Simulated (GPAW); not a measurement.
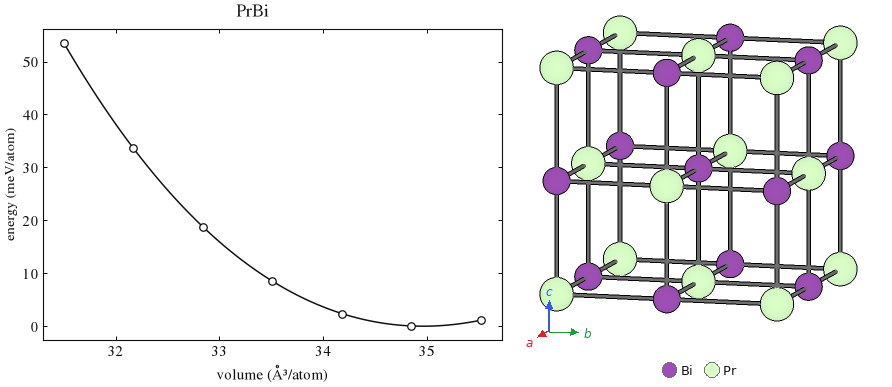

The figure shows the energy against volume for PrBi, space group Fm-3m (No. 225). The conventional cell is drawn beside the plot.

Structure:
```yaml
crystal:
  lattice:
    - [0.00000, 3.22400, 3.22400]
    - [3.22400, 0.00000, 3.22400]
    - [3.22400, 3.22400, 0.00000]
  atoms:
    - { symbol: Bi, position: [0.50000, 0.50000, 0.50000] }
    - { symbol: Pr, position: [0.00000, 0.00000, 0.00000] }
```

How it was computed, with GPAW 26.7.0: PAW DFT in plane waves, on a grid or in atomic orbitals, collinear spins; energies at scaled volumes of the given cell, shape and fractions fixed, counted from the fit's minimum, third-order Birch-Murnaghan fit. Level: PBE, collinear spin.

- k mesh: 5×5×5
- occupations: Fermi–Dirac
- smearing width: 0.05 eV
- potentials: GPAW PAW data sets (gpaw data 1.2.1)
- wave cutoff: 800 eV
- program settings: basis pw

This calculation gives: equilibrium volume 34.97 Å³/atom and bulk modulus 42.1 GPa.

Now the level changes from PBE to LDA. What happens?

The equilibrium volume falls from 34.97 to 31.94 Å³/atom (−8.7 %) and the bulk modulus rises from 42.1 to 51.1 GPa (+21 %). As usual, the local density approximation binds more tightly than this gradient-corrected functional.

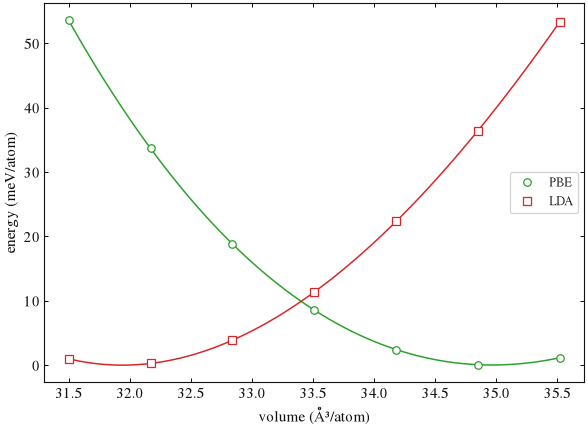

The two results together.

For both, limits of the calculation: coarse k mesh; compensation charges of f shells cut short; may lie on a higher state; spin-orbit coupling left out, heavy elements.

V0 and the bulk modulus come from third-order Birch–Murnaghan fits.

Wall-clock times with 2 atoms in the input: LDA equation of state, 5.3 min; PBE equation of state, 6.5 min. They ran on one thread of Intel Xeon Platinum 8488C (Sapphire Rapids). This isn't a like-for-like benchmark. The hosts were shared, so the times are rough.
